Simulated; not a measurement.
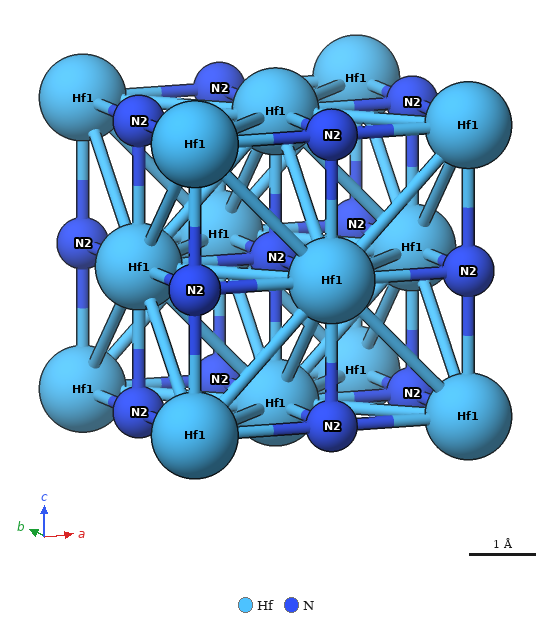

The structure (ball-and-stick view of the cell 4 times as large as that of the calculation, set on its symmetry axes, seen slightly off an axis; atoms are numbered from 1 in the order of the input). An atom can appear more than once, as a periodic image. Near neighbours in the periodic cell (some may lie outside the picture): Hf has 12 Hf at 3.19 Å and 6 N at 2.26 Å; N has 6 Hf at 2.26 Å.

# HfN: single-point calculation (part 1 of 3)

HfN (2 atoms in the cell), computed with DFT, PBE, paw_fr, spin-orbit coupling.

The structure derives from an entry of the Crystallography Open Database. Some settings of this run were made unusual or wrong on purpose. Figures and captions count atoms from 1; the log counts them from 0 in places.

## The program's output
```
Engine: dft, aarch64-unknown-linux-gnu
Pseudopotentials: kind: paw_fr
Pseudopotential: Hf, paw_fr, valence charge 26, recommended cutoff 420 eV (normal), Hf.paw#standard-fr
Pseudopotential: N, paw_fr, valence charge 5, recommended cutoff 420 eV (normal), N.paw#standard-fr
Functional definition: PBE
  parameter kappa = 0.804
  parameter beta = 0.06672455060314922
  exchange = pbe_x(kappa = kappa, mu = beta*pi^2/3)
  correlation = pbe_c(beta = beta)
non-collinear run that drives no moment, with spin-orbit: no starting moment large enough to seed its density (crystal.atoms[].spin), no starting occupations that ask for one, no magnetisation constraint and no magnetic field, so the semilocal B_xc is pinned to zero
Crystal: 2 atoms, lattice volume = 23.056 Å³
Basis set: ecut = 420 eV, 459 PW (Γ), exchange–correlation on 48×48×48 points (8 copies of the dense FFT grid, shifted against one another)
Bands: 40, of which v1, the nominal top of the filled ones, is band 31 counted from 1 (30 counted from 0)
Symmetry: 48 space group operations + 48 with time reversal
Magnetic group: BNS 225.117 (UNI 1619), of the structure as read, at distance tolerance 2.8e-5 Å
k-points: 47 of 1000
Projection manifold: j_resolved (fully-relativistic pseudo-atomic orbitals)
Non-local potential: Hf, projectors of the file, l = 0: 3, l = 1: 4, l = 2: 4, l = 3: 6
Non-local potential: N, projectors of the file, l = 0: 2, l = 1: 4, l = 2: 2
PAW form: soft (Blöchl's): semilocal exchange-correlation on the pseudo side does not see the compensation charge
PAW one-centre angular grid: Hf, 590 points (default); XC on 64 Gauss nodes
PAW one-centre angular grid: N, 110 points (default); XC on 64 Gauss nodes
Initial density: superposition of atomic densities (chi_scale 0.1, normalization cell, long waves kept (reshape's long-wave potential 0.00 eV rms))
Initial wavefunctions: pseudopotential atomic-orbital guess
Functional: x = pbe(κ = 0.804, μ = 0.2195149727645171), c = pbe(β = 0.06672455060314922)
```

Run time: the run behind this (2 atoms in its input) took 66 s (wall time) on one thread of Arm Neoverse V1, with a peak memory of 0.67 GiB. The command was `dft run input.yaml --threads 1 --pin off --max-ram 2048MiB --backend cpu --events-out ev --progress --plain --runs-dir out`. The host was shared, and the program was a development build.
